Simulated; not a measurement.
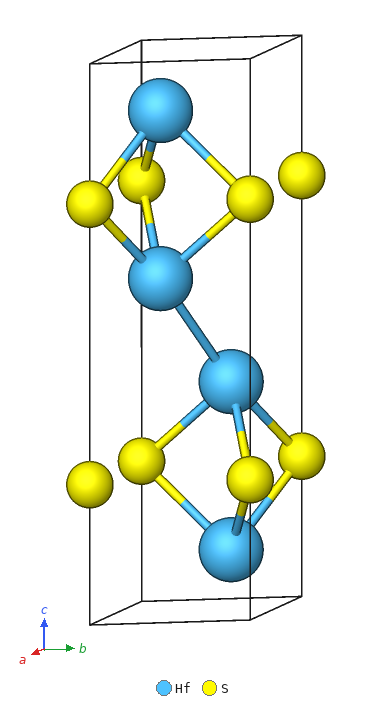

This ball-and-stick model is shown slightly off an axis. The lines enclose the conventional unit cell; boundary atoms appear with their images.

The box has a = 3.38 Å, b = 3.38 Å, c = 11.74 Å, α = 90.00°, β = 90.00°, γ = 120.00°.

Bonds shown: Hf–Hf up to 3.22 Å, Hf–S up to 3.31 Å (cut-off distances).

What is the formula unit?

Hf₂S. The cell holds 4 Hf, 2 S, counting shared atoms by their share.

Determine the space group.

P6_3/mmc (No. 194), with Hf on 4f and S on 2b.

In how many dimensions do the bonds extend?

The bonds build a three-dimensional framework.

Origin of the cell: a structure listed in the Materials Project. Relaxation method: DFT r2SCAN, scalar-relativistic, plane waves, PAW.

The r2SCAN cell relaxation behind this (6 atoms in its input) took 5.7 min of wall time on one thread of Arm Neoverse V2, with a peak memory of 0.87 GiB. The host was shared with other jobs. The program was a development build.
